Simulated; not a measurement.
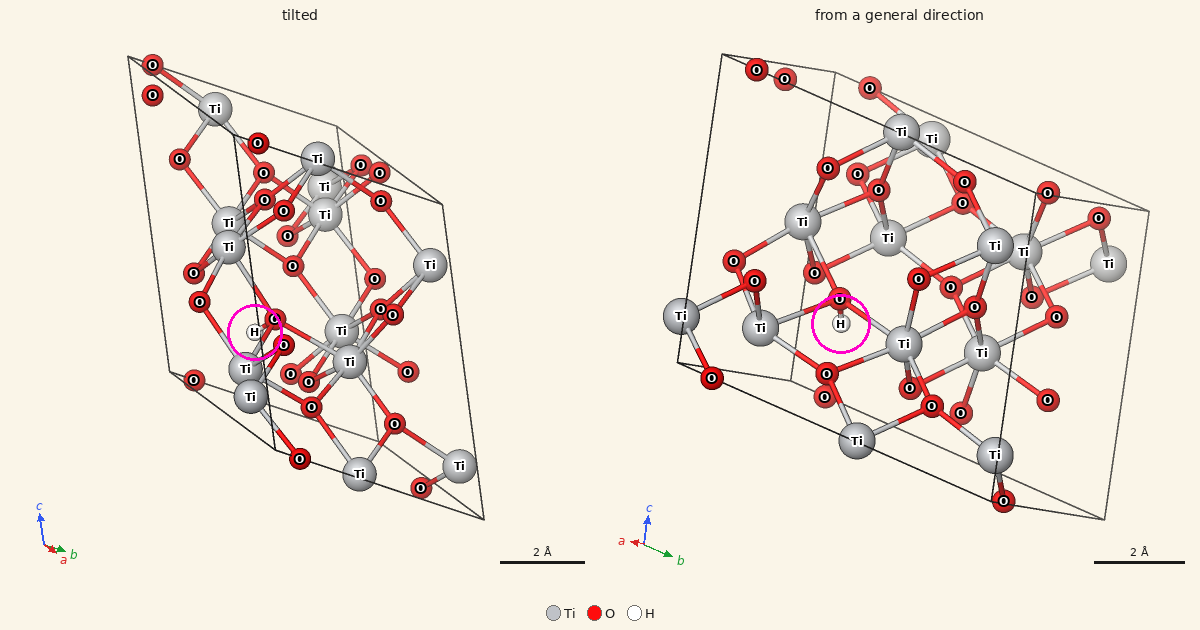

A ball-and-stick picture of a crystal structure, seen slightly off an axis and from a general direction. The parallelepiped is the supercell. The host is TiO2, in a cell of 30 sites, and the cell carries a charge of +1. A ring marks the defect's site.

Where does the cell differ from the host, and how?

Answer. An interstitial hydrogen atom. It is bonded to one O at about 1.0 Å. Some metal-metal contacts may not be counted.

The atoms were relaxed in the host's cell with DFT PBE, scalar-relativistic, plane waves, PAW.

Timing: the PBE relaxation behind this (31 atoms in its input) took 44 s on 8 threads of Arm Neoverse V2, with a peak memory of 1.3 GiB. The machine was shared with other jobs. The program was a development build.
